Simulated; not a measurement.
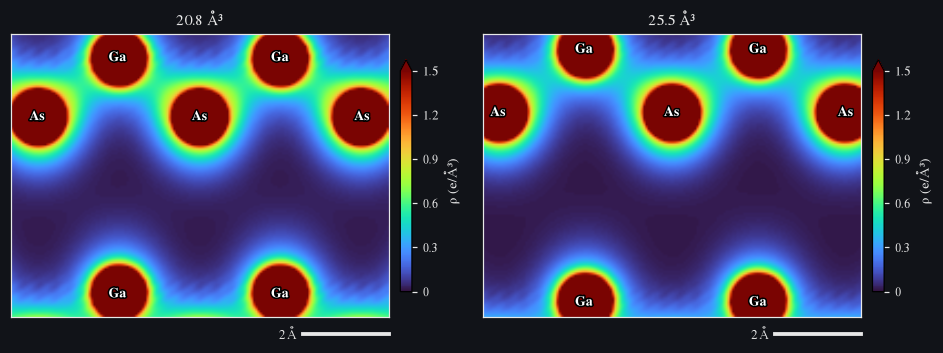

GaAs. The valence charge density (pseudo) of cells scaled evenly to different volumes (given per atom above each panel), on the (101̄) plane of each (indices in the axes of the cell below), at one length scale and on one colour scale.

PAW files of the earlier set (soft_1).

The calculation used an electronic-structure code, DFT LDA, scalar-relativistic, plane waves, PAW.

Core electrons are frozen (PAW), and the valence fields are smoothed inside the atomic spheres.

The largest cell:

```
Ga As
1.0
     0.00000    2.86564    2.86564
     2.86564    0.00000    2.86564
     3.02554    3.02554   -0.15990
Ga As
1 1
Cartesian
  0.0000 0.0000 0.0000
  4.4184 4.4184 4.1785
```

| volume (Å³/atom) | Ga–As contact in the plane (Å) | ρ at its midpoint (e/Å³) | pressure (GPa) | 
| --- | --- | --- | --- |
| 20.81 | 2.342 | 0.582 | 5.5 | 
| 21.98 | 2.385 | ? | ? | 
| 25.50 | 2.506 | 0.450 | −7.2 | 

Question: Estimate the missing row, and compare with the calculation.

Answer: Over the known rows ln ρ falls by 1.57 per Å of Ga–As distance (the line through the two), which gives 0.544 e/Å³ at 2.385 Å; the calculation gives 0.544 e/Å³. For the pressure, a straight line in volume between the neighbouring rows gives 2.3 GPa; the calculation gives 0.8, lower because pressure rises ever faster on compression.

Run times: 3 timed runs behind this (LDA single point; inputs of 2 atoms) needed 38 to 44 s of wall time each, on one thread of Arm Neoverse N1. Launch command: `dft run input.yaml --threads 1 --pin off --max-ram 2048MiB --backend cpu --events-out ev --progress --plain --runs-dir out`. The hosts were shared with other jobs. The program was a development build.
